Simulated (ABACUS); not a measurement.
System: zincblende CdS, space group F-43m (No. 216), 2 atoms in the primitive cell. The cell is scaled uniformly. ABACUS 3.10.1; PBEsol, PseudoDojo NC SR 0.4.1 PBEsol standard, no spin polarisation, no spin-orbit coupling, 8×8×8 k mesh, 1401 eV cutoff, Fermi-Dirac smearing of 0.05 eV.

At a = 5.833 Å the lowest conduction levels at the points plotted lie 1.00 eV (Γ), 2.89 eV (L), 3.40 eV (X) and 4.10 eV (K) above the valence top at Γ.

How does each level move from a = 5.714 Å to a = 5.947 Å?

Answer. Γ falls by 0.25 eV, L falls by 0.16 eV, X rises by 0.21 eV and K stays within 0.04 eV. Straight lines against ln V have slopes of −2.0 eV at Γ, −1.4 eV at L, +1.7 eV at X and +0.3 eV at K. The lowest is the one at Γ, over the whole range, so among these points the gap stays direct.

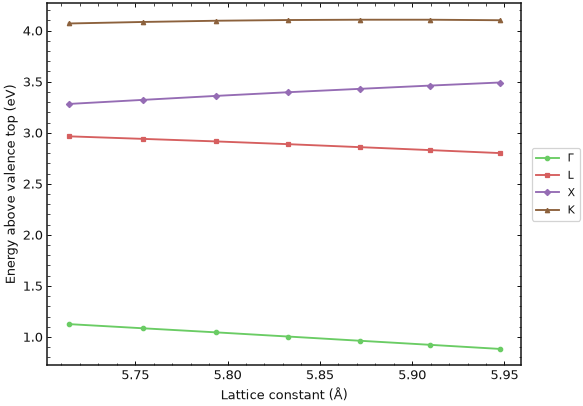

Lowest conduction level at each named k point, counted from the valence-band top at Γ.

```
       cell  Γ (eV)  L (eV)  X (eV)  K (eV)  pressure (GPa)
a = 5.714 Å    1.13    2.96    3.28    4.07             4.1
a = 5.754 Å    1.08    2.94    3.32    4.08             2.5
a = 5.794 Å    1.04    2.92    3.36    4.10             1.1
a = 5.833 Å    1.00    2.89    3.40    4.10            −0.2
a = 5.872 Å    0.96    2.86    3.43    4.11            −1.4
a = 5.910 Å    0.92    2.83    3.46    4.11            −2.4
a = 5.947 Å    0.88    2.80    3.49    4.10            −3.3
```

LDA, GGA and most meta-GGA functionals understate gaps. The usual form of CdS is wurtzite, though both occur.

Wall times with 2 atoms in the input: PBEsol equation of state (6 runs), 9.5 to 13 s each on 4 MPI ranks of Intel Xeon 6975P-C (Granite Rapids); PBEsol single point, 27 s on 4 MPI ranks of Intel Xeon Platinum 8375C (Ice Lake). Launch command: `OMP_NUM_THREADS=1 mpirun -np 4 abacus > log`. Each time covers all that its run computed. The hosts were shared, so the times are rough.
